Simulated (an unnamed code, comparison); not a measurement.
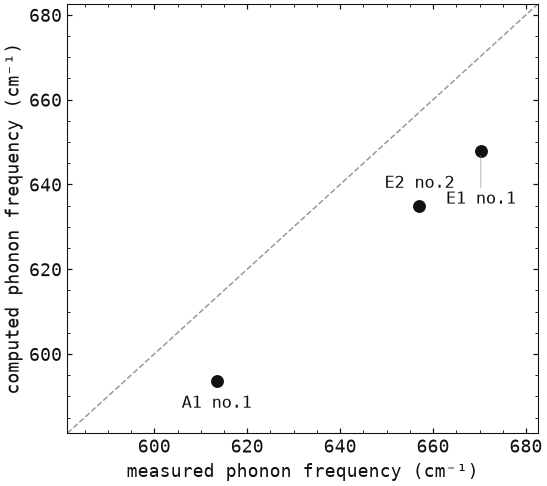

The plot gives the computed comparison of calculated and measured values of the phonon frequency for AlN (wurtzite), space group P6_3mc (No. 186). The dashed line marks perfect agreement.

Cell as given: a = 3.113 Å, b = 3.113 Å, c = 4.981 Å, α = 90.00°, β = 90.00°, γ = 120.00°; 4 atoms.

Method: density functional and related methods for the ideal system with static nuclei, beside a published experiment (unnamed code).

| setting | value |
| --- | --- |
| method | PBE |
| wave cutoff | 420 eV |
| k mesh | 9x9x6 |

The measurement: Raman spectroscopy, 532 nm excitation; ceramic.

Where a cell is printed it is the start; the values come from the cell relaxed at the level named.

> How well does the calculation follow the measurement?

The mean deviation, computed less measured, is −21.4 cm⁻¹ and the mean absolute deviation 21.4 cm⁻¹; every computed value is too low.

Note: about the measurement of A1 no.1: pristine hot-pressed polycrystalline ceramic stabilized with Y2O3, with residual deformation distortions; same symmetry and transverse character, the only A1 optical mode of wurtzite; about the measurement of E2 no.2: pristine hot-pressed polycrystalline ceramic stabilized with Y2O3, with residual deformation distortions; the upper of the two E2 modes, matched by rank within the symmetry; about the measurement of E1 no.1: pristine hot-pressed polycrystalline ceramic stabilized with Y2O3, with residual deformation distortions; same symmetry and transverse character, the only E1 optical mode of wurtzite.

Notes kept with the whole set of runs made for this paper; some concern runs or levels that aren't shown here:
- Warning in the output of PBE, cutoff lowered to 240 eV probe on 6×6×4, PBE, cutoff lowered to 240 eV relax on 9×9×6, PBE, cutoff lowered to 240 eV tight on 9×9×6, PBE, cutoff lowered to 240 eV gamma on 9×9×6: Warning: basis.ecutwfc = 240 eV is below the records' recommended 420 eV, and the density's cutoff is lower with it unless basis.ecutrho_ratio is high enough to keep the records' density cutoff: compare with a run at a higher cutoff
- Warning in the output of PBE, coarse k mesh gamma on 3×3×2: WARN: field response: ε∞ stands inside a basis, on 6×6×4 points; the force constants stand on the 3×3×2 k-mesh, whose period is 8.65 times the interband length at k = (0.0000, 0.0000, 0.0000), direct gap 3.955 eV, under 14: take them and everything formed from them as unconverged, and compare with a denser kpoints.mp_grid
- With these PAW datasets hybrid functionals give less accurate pressures for W, Ta, Re, Os and Al, so hybrid cells of such compounds carry an extra error.
- The levels marked 'coarse k mesh' or 'cutoff lowered' are unconverged on purpose, to show what the saving costs.
- The runs used are flagged as follows: the cutoff lies below the one recommended for the datasets (PBE, cutoff lowered to 240 eV probe on 6×6×4, PBE, cutoff lowered to 240 eV relax on 9×9×6, PBE, cutoff lowered to 240 eV tight on 9×9×6, PBE, cutoff lowered to 240 eV gamma on 9×9×6); the k mesh is coarse for the response to a field (PBE, coarse k mesh gamma on 3×3×2).
- A check of the database entry that serves as start cell says: inner coordinate u about 0.002 short. It is no reference to that extent; relaxed levels don't depend on it.
- Finished on this crystal but giving none of the quantities compared: G0W0 on PBE, dielectric-dependent PBE0, Hartree-Fock.

Cost: 27 of the runs behind this (unnamed code) took 1 s to 3.6 min of wall time each (median 11 s), on 1 to 4 threads of various AMD EPYC, Arm Neoverse and Intel Xeon processors (where recorded). For example: PBE single point (3 runs, 4 atoms), 1 to 1.8 s each on one thread; PBE+D3(BJ) cell relaxation (4 atoms), 8.7 s on 2 threads; PBE cell relaxation (6 runs, 4 atoms), 1.4 to 24 s each on one thread; PBE phonon run (3 runs), 15 s to 3.6 min each on one thread. Launch command of the longest: `dft run input.yaml --threads 1 --pin off --max-ram 2560MiB --backend cpu --events-out ev --progress --plain --runs-dir out`. The times give a sense of scale, and aren't a controlled comparison. Some hosts were shared, and the unnamed code was a development build.
